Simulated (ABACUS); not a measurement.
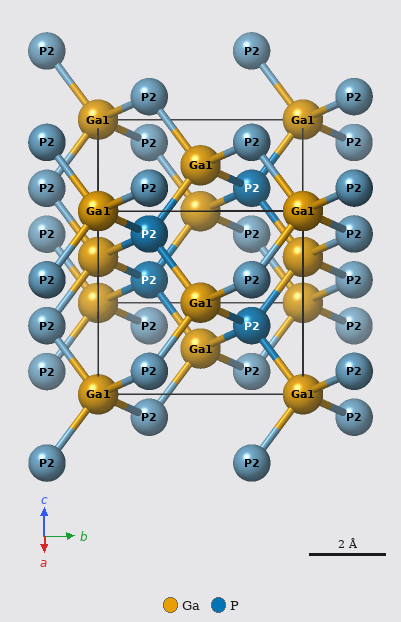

*The starting structure (ball-and-stick view of the cell 4 times as large as that of the calculation, set on its symmetry axes, seen at an oblique angle; neighbours outside the cell are drawn fainter; atoms are numbered from 1 in the order of the input).*

Near neighbours in the crystal (not all of them lie inside the picture): Ga has 4 P at 2.36 Å; P has 4 Ga at 2.36 Å.

## GaP: geometry relaxation (part 1 of 3)

- system: GaP (2 atoms in the cell)
- method: Kohn-Sham DFT of a periodic cell, PBE, PseudoDojo NC SR 0.5 PBE standard, no spin polarisation (ABACUS 3.10.1)

The structure derives from an entry of the Crystallography Open Database.

## Log
```
ABACUS v3.10.1

               Atomic-orbital Based Ab-initio Computation at UStc

 ------------------------------------------------------------------------------------

 READING GENERAL INFORMATION
                           global_out_dir = OUT.GaP/
                           global_in_card = INPUT
                               pseudo_dir = ./
                              orbital_dir = ./
                                    DSIZE = 4
                                    GSIZE = 1

 READING UNITCELL INFORMATION
                                    ntype = 2
                  lattice constant (Bohr) = 1.88973
              lattice constant (Angstrom) = 1

 READING ATOM TYPE 1
                               atom label = Ga
                      L=0, number of zeta = 3
                      L=1, number of zeta = 3
                      L=2, number of zeta = 3
                      L=3, number of zeta = 1
             number of atom for this type = 1

 READING ATOM TYPE 2
                               atom label = P
                      L=0, number of zeta = 3
                      L=1, number of zeta = 3
                      L=2, number of zeta = 2
                      L=3, number of zeta = 1
             number of atom for this type = 1

                        TOTAL ATOM NUMBER = 2
DIRECT COORDINATES
    atom                   x                   y                   z     mag                  vx                  vy                  vz
taud_Ga1            0.0000000000        0.0000000000        0.0000000000  0.0000        0.0000000000        0.0000000000        0.0000000000
taud_P1            0.7500000000        0.7500000000        0.7500000000  0.0000        0.0000000000        0.0000000000        0.0000000000

                          Volume (Bohr^3) = 273.178
                             Volume (A^3) = 40.4807

 Lattice vectors: (Cartesian coordinate: in unit of a_0)
                   +0            +2.72525            +2.72525
             +2.72525                  +0            +2.72525
             +2.72525            +2.72525                  +0
 Reciprocal vectors: (Cartesian coordinate: in unit of 2 pi/a_0)
            -0.183469           +0.183469           +0.183469
            +0.183469           -0.183469           +0.183469
            +0.183469           +0.183469           -0.183469
 The esolver type has been set to : ksdft_lcao

                PAO radial cut off (Bohr) = 10

 Read in pseudopotential file is Ga.upf
                     pseudopotential type = NC
          exchange-correlation functional = PBE
                 nonlocal core correction = 1
                        valence electrons = 13
                                     lmax = 2
                           number of zeta = 3
                     number of projectors = 6
                           L of projector = 0
                           L of projector = 0
                           L of projector = 1
                           L of projector = 1
                           L of projector = 2
                           L of projector = 2
                PAO radial cut off (Bohr) = 10

 Read in pseudopotential file is P.upf
                     pseudopotential type = NC
          exchange-correlation functional = PBE
                 nonlocal core correction = 1
                        valence electrons = 5
                                     lmax = 2
                           number of zeta = 2
                     number of projectors = 6
                           L of projector = 0
                           L of projector = 0
                           L of projector = 1
                           L of projector = 1
                           L of projector = 2
                           L of projector = 2
     initial pseudo atomic orbital number = 13

 SETUP THE ELECTRONS NUMBER
            electron number of element Ga = 13
      total electron number of element Ga = 13
             electron number of element P = 5
       total electron number of element P = 5
            AUTOSET number of electrons:  = 18
                           occupied bands = 9
                                   NLOCAL = 63
                                   NBANDS = 13
                                   NBANDS = 13
                                   NLOCAL = 63

%%%%%%%%%%%%%%%%%%%%%%%%%%%%%%%%%%%%%%%%%%%%%%%%%%%%%%%%%%%%%%%%%%%%%%%%%%%%%%%%%%%%%%%%%%%%%%%%%%%%%%%%%%
 Warning: the number of valence electrons in pseudopotential > 3 for Ga: [Ar] 3d10 4s2 4p1
 Pseudopotentials with additional electrons can yield (more) accurate outcomes, but may be less efficient.
 If you're confident that your chosen pseudopotential is appropriate, you can safely ignore this warning.
%%%%%%%%%%%%%%%%%%%%%%%%%%%%%%%%%%%%%%%%%%%%%%%%%%%%%%%%%%%%%%%%%%%%%%%%%%%%%%%%%%%%%%%%%%%%%%%%%%%%%%%%%%

 SETUP THE PLANE WAVE BASIS
 energy cutoff for charge/potential (unit:Ry) = 400
            fft grid for charge/potential = [ 48, 48, 48 ]
                        fft grid division = [ 4, 4, 4 ]
        big fft grid for charge/potential = [ 12, 12, 12 ]
                                     nbxx = 432
                                     nrxx = 27648

 SETUP PLANE WAVES FOR CHARGE/POTENTIAL
                    number of plane waves = 36685
                         number of sticks = 1459

 PARALLEL PW FOR CHARGE/POTENTIAL
     PROC   COLUMNS(POT)             PW
        1            365           9172
        2            365           9172
        3            364           9170
        4            365           9171
 --------------- sum -------------------
        4           1459          36685
                            number of |g| = 358
                                  max |g| = 36.0846
                                  min |g| = 0

----------- Double Check Mixing Parameters Begin ------------
mixing_type: broyden
mixing_beta: 0.7
mixing_gg0: 1
mixing_gg0_min: 0.1
mixing_ndim: 8
----------- Double Check Mixing Parameters End ------------

 LATTICE VECTORS: (CARTESIAN COORDINATE: IN UNIT OF A0)
                   +0            +2.72525            +2.72525
             +2.72525                  +0            +2.72525
             +2.72525            +2.72525                  +0
                       right hand lattice = 1
                                   NORM_A = 3.85409
                                   NORM_B = 3.85409
                                   NORM_C = 3.85409
                           ALPHA (DEGREE) = 60
                           BETA  (DEGREE) = 60
                           GAMMA (DEGREE) = 60

 The lattice vectors have been changed (STRU_SIMPLE.cif)

(for optimal symmetric configuration:)
                             BRAVAIS TYPE = 3
                     BRAVAIS LATTICE NAME = 03. Cubic F (face-centered)
                                    ibrav = 3
                                    IBRAV = 3
                                  BRAVAIS = FACE CENTERED CUBIC
                       LATTICE CONSTANT A = 5.4505
Original cell was already a primitive cell.
                        ROTATION MATRICES = 48
              PURE POINT GROUP OPERATIONS = 24
                   SPACE GROUP OPERATIONS = 24
                                       C2 = 3
                                       C3 = 8
                                       C4 = 0
                                       C6 = 0
                                       S1 = 6
                                       S3 = 0
                                       S4 = 6
                                       S6 = 0
                              POINT GROUP = T_d
                                       C2 = 3
                                       C3 = 8
                                       C4 = 0
                                       C6 = 0
                                       S1 = 6
                                       S3 = 0
                                       S4 = 6
                                       S6 = 0
               POINT GROUP IN SPACE GROUP = T_d

 SETUP K-POINTS
                                    nspin = 1
                   Input type of k points = Monkhorst-Pack(Gamma)
                                   nkstot = 343
                       right hand lattice = 1
(for reciprocal lattice: )
                             BRAVAIS TYPE = 2
                     BRAVAIS LATTICE NAME = 02. Cubic I (body-centered)
                                    ibrav = 2
                       right hand lattice = 1
(for k-lattice: )
                             BRAVAIS TYPE = 2
                     BRAVAIS LATTICE NAME = 02. Cubic I (body-centered)
                                    ibrav = 2
                       right hand lattice = 1
                        ROTATION MATRICES = 48
                               nkstot_ibz = 20
K-POINTS REDUCTION ACCORDING TO SYMMETRY
     IBZ    DIRECT_X    DIRECT_Y    DIRECT_Z  WEIGHT  ibz2bz
       1  0.00000000  0.00000000  0.00000000  0.0029       0
       2  0.14285714  0.14285714  0.14285714  0.0233       1
       3  0.28571429  0.28571429  0.28571429  0.0233       2
       4  0.42857143  0.42857143  0.42857143  0.0233       3
       5  0.14285714  0.14285714  0.00000000  0.0175       8
       6  0.28571429  0.14285714  0.28571429  0.0700       9
       7  0.42857143  0.28571429  0.42857143  0.0700      10
       8 -0.42857143  0.42857143  0.42857143  0.0700      11
       9  0.42857143  0.28571429  0.28571429  0.0700      12
      10  0.28571429  0.14285714  0.14285714  0.0350      13
      11  0.28571429  0.28571429  0.00000000  0.0175      16
      12  0.42857143  0.42857143  0.14285714  0.0700      17
      13 -0.28571429  0.42857143  0.42857143  0.0700      18
      14 -0.42857143  0.28571429  0.28571429  0.0350      19
      15  0.42857143  0.42857143  0.00000000  0.0175      24
      16 -0.14285714  0.42857143  0.42857143  0.0350      25
      17  0.42857143  0.28571429  0.14285714  0.0700      66
      18 -0.42857143  0.42857143  0.28571429  0.1399      67
      19 -0.42857143  0.42857143  0.14285714  0.0700      74
      20 -0.28571429  0.42857143  0.28571429  0.0700      75

                               nkstot now = 20
[... K-POINTS DIRECT COORDINATES: 20 rows ...]

           k-point number in this process = 20
       minimum distributed K point number = 20
[... stars of the k points ...]

[... K-POINTS CARTESIAN COORDINATES: 20 rows ...]

[... K-POINTS DIRECT COORDINATES: 20 rows ...]

 SETUP PLANE WAVES FOR WAVE FUNCTIONS
     energy cutoff for wavefunc (unit:Ry) = 100
              fft grid for wave functions = [ 48, 48, 48 ]
                    number of plane waves = 5961
                         number of sticks = 433

 PARALLEL PW FOR WAVE FUNCTIONS
     PROC   COLUMNS(POT)             PW
        1            109           1492
        2            108           1489
        3            108           1489
        4            108           1491
 --------------- sum -------------------
        4            433           5961

 SET NONLOCAL PSEUDOPOTENTIAL PROJECTORS
 SET NONLOCAL PSEUDOPOTENTIAL PROJECTORS
 max number of nonlocal projetors among all species is 6

 -------------------------------------------
 STEP OF RELAXATION : 1
 -------------------------------------------

 SETUP SEARCHING RADIUS FOR PROGRAM TO SEARCH ADJACENT ATOMS
                  longest orb rcut (Bohr) = 8
   longest nonlocal projector rcut (Bohr) = 1.94
                     search radius (Bohr) = 19.9
              searching radius is (Bohr)) = 19.9
         searching radius unit is (Bohr)) = 1.89
                         PeriodicBoundary = 1
                        Radius(unit:lat0) = 10.5
                                   glayer = [ 5, 5, 5 ]
                             glayer_minus = [ 4, 4, 4 ]

Find the coordinate range of the input atom(unit:lat0).
                                  min_tau = [ -21.8, -21.8, -21.8 ]
                                  max_tau = [ 25.9, 25.9, 25.9 ]
                                BoxNumber = [ 9, 9, 9 ]

 SETUP EXTENDED REAL SPACE GRID FOR GRID INTEGRATION
                          real space grid = [ 48, 48, 48 ]
                 big cell numbers in grid = [ 12, 12, 12 ]
             meshcell numbers in big cell = [ 4, 4, 4 ]
                        extended fft grid = [ 17, 17, 17 ]
                dimension of extened grid = [ 47, 47, 47 ]
                            UnitCellTotal = 125
              Atom number in sub-FFT-grid = 2
    Local orbitals number in sub-FFT-grid = 63
                                ParaV.nnr = 75286
                                 init_chg = atomic

 LCAO ALGORITHM --------------- ION=   1  ELEC=   1--------------------------------

 Density error is 0.0673009185685
----------------------------------------------------------
     Energy           Rydberg                 eV
----------------------------------------------------------
 E_KohnSham     -166.8379238273      -2269.9464065418
 E_Harris       -167.8407519443      -2283.5905830467
 E_Fermi        0.5833579121         7.9369915779
----------------------------------------------------------

 LCAO ALGORITHM --------------- ION=   1  ELEC=   2--------------------------------

 Density error is 0.0221929976601
----------------------------------------------------------
     Energy           Rydberg                 eV
----------------------------------------------------------
 E_KohnSham     -166.8515998257      -2270.1324780456
 E_Harris       -166.2789124819      -2262.3406669976
 E_Fermi        0.6139685368         8.3534704938
----------------------------------------------------------

 LCAO ALGORITHM --------------- ION=   1  ELEC=   3--------------------------------

 Density error is 0.00738018292177
----------------------------------------------------------
     Energy           Rydberg                 eV
----------------------------------------------------------
 E_KohnSham     -166.8527280645      -2270.1478285215
 E_Harris       -166.8955576662      -2270.7305551476
 E_Fermi        0.6136193316         8.3487193123
----------------------------------------------------------

 LCAO ALGORITHM --------------- ION=   1  ELEC=   4--------------------------------

 Density error is 0.000849871512791
----------------------------------------------------------
     Energy           Rydberg                 eV
----------------------------------------------------------
 E_KohnSham     -166.8527832589      -2270.1485794806
 E_Harris       -166.8453503461      -2270.0474495134
 E_Fermi        0.6167886380         8.3918399382
----------------------------------------------------------

 LCAO ALGORITHM --------------- ION=   1  ELEC=   5--------------------------------

 Density error is 0.000235511991959
----------------------------------------------------------
     Energy           Rydberg                 eV
----------------------------------------------------------
 E_KohnSham     -166.8527849456      -2270.1486024287
 E_Harris       -166.8498167021      -2270.1082174046
 E_Fermi        0.6171881439         8.3972754954
----------------------------------------------------------

 LCAO ALGORITHM --------------- ION=   1  ELEC=   6--------------------------------

 Density error is 3.11248221472e-05
----------------------------------------------------------
     Energy           Rydberg                 eV
----------------------------------------------------------
 E_KohnSham     -166.8527850673      -2270.1486040841
 E_Harris       -166.8523931695      -2270.1432720420
 E_Fermi        0.6172952179         8.3987323110
----------------------------------------------------------

 LCAO ALGORITHM --------------- ION=   1  ELEC=   7--------------------------------

 Density error is 1.71398699963e-06
----------------------------------------------------------
     Energy           Rydberg                 eV
----------------------------------------------------------
 E_KohnSham     -166.8527850698      -2270.1486041184
 E_Harris       -166.8527681318      -2270.1483736650
 E_Fermi        0.6173149220         8.3990003993
----------------------------------------------------------

 LCAO ALGORITHM --------------- ION=   1  ELEC=   8--------------------------------

 Density error is 3.92538495695e-07
----------------------------------------------------------
     Energy           Rydberg                 eV
----------------------------------------------------------
 E_KohnSham     -166.8527850698      -2270.1486041185
 E_Harris       -166.8527880426      -2270.1486445657
 E_Fermi        0.6173158119         8.3990125078
----------------------------------------------------------

 LCAO ALGORITHM --------------- ION=   1  ELEC=   9--------------------------------

 Density error is 5.24966517625e-08
----------------------------------------------------------
     Energy           Rydberg                 eV
```

Launch command: `OMP_NUM_THREADS=1 mpirun -np 4 abacus > log`.
